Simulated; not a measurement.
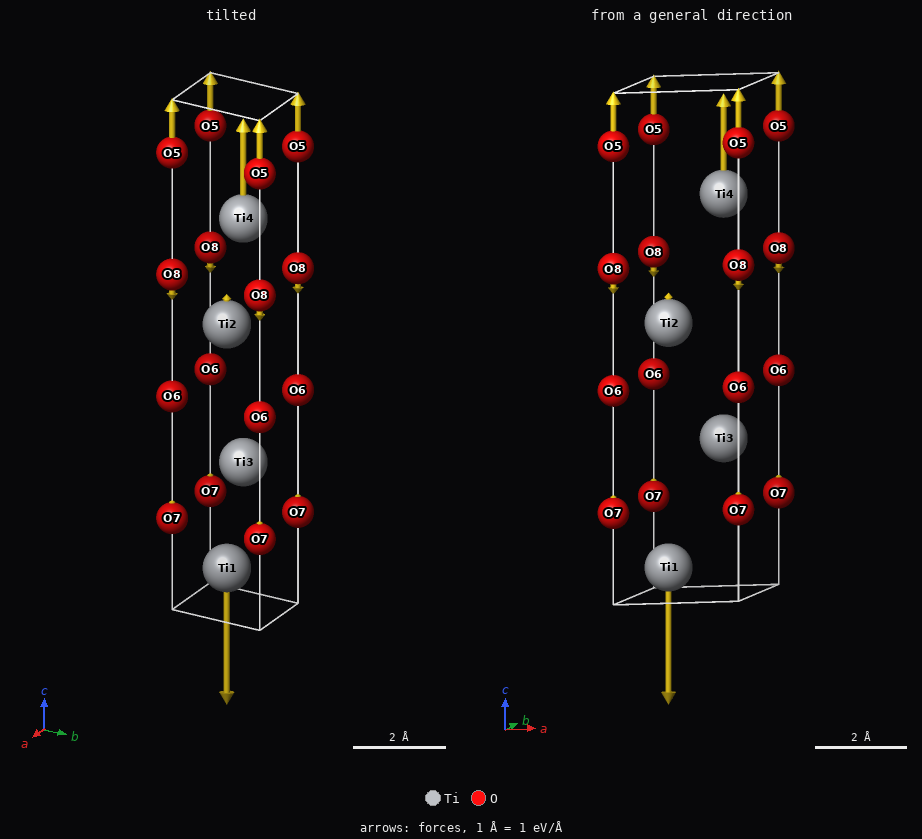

Spheres-only representation of a periodic structure, projected slightly off an axis and from a general direction. The simulation cell is drawn as a box. The arrows are the computed forces on the atoms.

System: TiO. Computed with DFT PBEsol, scalar-relativistic, plane waves, PAW. Settings: plane-wave cutoff 420 eV, a 19×19×5 k-point grid, Gaussian smearing of 0.15 eV, no spin polarisation.

Q: Has this structure been optimised to equilibrium?

A: No. The atoms still feel forces of up to about 2.6 eV/Å, far above a usual threshold of 0.01 to 0.03 eV/Å.

Q: Identify the atom with the maximum force.

A: Ti1, about 2.6 eV/Å.

The cell started as a structure listed in the Materials Project. The cell was then strained or its atoms displaced on purpose. An electronic-structure calculation with the program was run on it.

Timing: the PBEsol single point behind this (8 atoms in its input) took 20 s (wall time) on 2 threads of Intel Xeon 6975P-C (Granite Rapids), with a peak memory of 0.75 GiB. The host was shared, so the time is rough. The program was a development build.
